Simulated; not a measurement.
System: Ge, space group Fd-3m (No. 227).

Starting cell:
```yaml
crystal:
  lattice:
    - [0.00000, 2.82877, 2.82877]
    - [2.82877, 0.00000, 2.82877]
    - [2.82877, 2.82877, 0.00000]
  atoms:
    - { symbol: Ge, position: [0.50000, 0.50000, 0.50000] }
    - { symbol: Ge, position: [0.75000, 0.75000, 0.75000] }
```

How it was computed, with an electronic-structure code: biaxial strain in the xy plane and strain along z of a crystal, fractional coordinates fixed, by plane-wave density functional theory with PAW datasets, free energies less that of the undisturbed cell. Level: r2SCAN, no spin polarisation.

```tsv
setting	value
wave cutoff	500 eV
k mesh	10×10×10
occupations	Gaussian
smearing width	0.05 eV
k shift	(0, 0, 0) (mesh steps)
start	as given
```

What does the calculation give for the map of the energy change over strain zz and strain xx = yy? The grid: strain zz −0.05, −0.025, 0, 0.025, 0.05 ; strain xx = yy −0.05, −0.025, 0, 0.025, 0.05.

At the origin the energy is lower than all eight neighbouring grid points, so a minimum lies at or close to the given structure. The energy change is least, 0 meV/atom, at strain zz of 0 and strain xx = yy of 0, and largest, 156 meV/atom, at strain zz of −0.05 and strain xx = yy of −0.05. Near the origin the softest direction lies along strain zz, turned by about 20° so that strain xx = yy takes the opposite sign; the curvature across the valley is 4.0 times that along it.

Energy change (meV/atom); rows strain xx = yy, columns strain zz:
```csv
,-0.05,-0.025,0,0.025,0.05
-0.05,156,110,80,65,64
-0.025,71,39,21,16,24
0,29,8,0,3,17
0.025,21,10,10,20,39
0.05,41,38,45,60,83
```

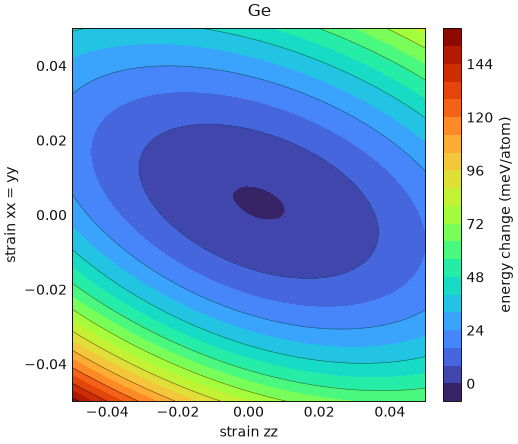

Caveats: gap closes along the scan on a mesh chosen for the insulator; reference crystal is not relaxed.

Cost: 25 of the runs behind this (r2SCAN single point; inputs of 2 atoms) took 2.1 to 6.3 s of wall time each (median 4.5 s), on one thread of Intel Xeon 6975P-C (Granite Rapids). Launch command: `dft run input.yaml --threads 1 --pin off --max-ram 2560MiB --backend cpu --events-out ev --progress --plain --runs-dir out`. The hosts were shared, and the program was a development build.
